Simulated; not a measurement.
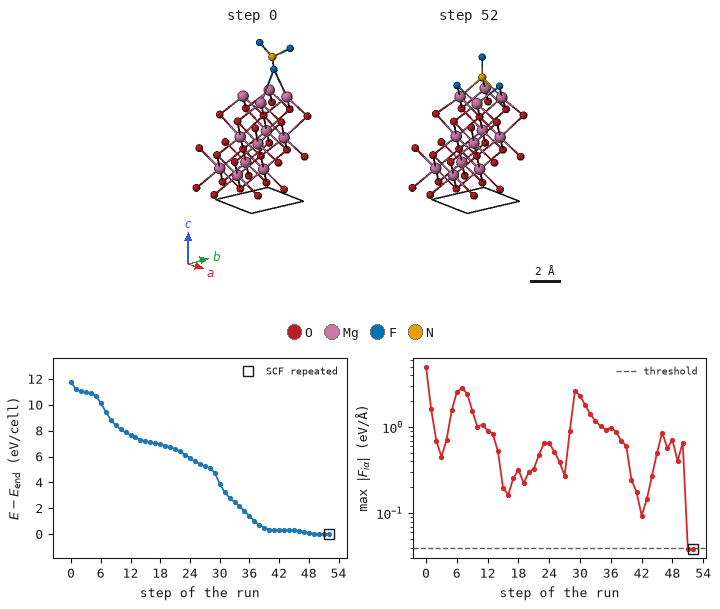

First and last geometry of a constrained relaxation of a slab of composition Mg₁₂NO₁₂F₃ (cut from the Fm-3m phase), with the history of the run. A ball-and-stick model of the cell of the calculation, outlined in the plane, without the vacuum (origin shifted), seen slightly off an axis.

Case: 1 NF3 a cell, tilted, over a bridge Mg-Mg site. The slab is the (1 1 1) face of MgO with NF3 on it. 12 atoms are held fixed.

Level of theory: DFT PBE+D3(BJ), scalar-relativistic, plane waves, PAW. Set-up: plane-wave cutoff 420 eV; k-point mesh 3 × 3 × 1; occupations gaussian; smearing width 0.05 eV; no spin polarisation; dipole correction; atoms relaxed in a fixed cell; force threshold 0.04 eV/Å; at most 100 steps.

Question: Read the history and describe the run.

Answer: It converged. The energy falls by 11.759 eV per cell of the calculation in 51 accepted moves (52 points after the start). Largest force component left free by the constraints: 5 eV/Å at the start, 0.039 eV/Å at the end. 1 step only repeated the SCF at the same geometry. The atom that moves furthest is an F atom (3.24 Å at 32° to the normal (−c side)). Largest moves by element: F 3.24 Å, N 1.89 Å, Mg 0.12 Å, O 0.10 Å. The cell stays as it was. Among the contacts that change: F–Mg 5.094 → 1.978 Å, F–Mg 4.360 → 1.967 Å, F–Mg 3.967 → 1.994 Å, Mg–N 3.881 → 2.047 Å. New near contacts form, among them: F–Mg (3.32 → 1.98 Å), F–Mg (3.97 → 1.99 Å), F–Mg (4.36 → 1.97 Å), F–Mg (5.09 → 1.98 Å). Near contacts open, among them: F–N (1.35 → 2.93 Å). Among the angles between lasting bonds that change: Mg–O–Mg 92.5° → 99.7°, Mg–O–Mg 92.5° → 98.1°, Mg–O–Mg 175.1° → 179.5°. The run may lie on a higher electronic state than the lowest, so the end point isn't shown to be the ground-state structure. Cost: 14 min on 4 threads of Intel(R) Xeon(R) 6975P-C (Granite Rapids), with other jobs on the host, peak memory 2.5 GiB.

| step | E − E(0), meV/atom | largest force component, eV/Å | note |
| --- | --- | --- | --- |
| 0 | 0.00 | 5.0237 |  |
| 1 | -19.81 | 1.6069 |  |
| 2 | -26.01 | 0.6942 |  |
| 3 | -28.76 | 0.4548 |  |
| 4 | -31.31 | 0.7169 |  |
| 5 | -38.26 | 1.5681 |  |
| 6 | -57.05 | 2.5567 |  |
| 7 | -81.95 | 2.8535 |  |
| 8 | -103.57 | 2.4621 |  |
| 9 | -119.85 | 1.5598 |  |
| 10 | -130.50 | 1.0119 |  |
| 12 | -145.91 | 0.9131 |  |
| 14 | -159.72 | 0.5259 |  |
| 17 | -169.10 | 0.2547 |  |
| 19 | -175.17 | 0.2241 |  |
| 21 | -184.75 | 0.3301 |  |
| 23 | -200.22 | 0.6552 |  |
| 25 | -219.15 | 0.5219 |  |
| 28 | -236.68 | 0.9001 |  |
| 30 | -280.35 | 2.3248 |  |
| 32 | -319.26 | 1.4188 |  |
| 34 | -342.94 | 1.0318 |  |
| 37 | -383.65 | 0.8836 |  |
| 39 | -402.18 | 0.6079 |  |
| 41 | -408.16 | 0.1758 |  |
| 43 | -408.70 | 0.1455 |  |
| 45 | -409.58 | 0.5050 |  |
| 48 | -415.72 | 0.7084 |  |
| 50 | -418.97 | 0.6625 |  |
| 52 | -419.96 | 0.0387 | same geometry, SCF repeated |

Limits of the set-up: the periodic images lie only 6.0 Å apart, so the values are limited by the cell's size.
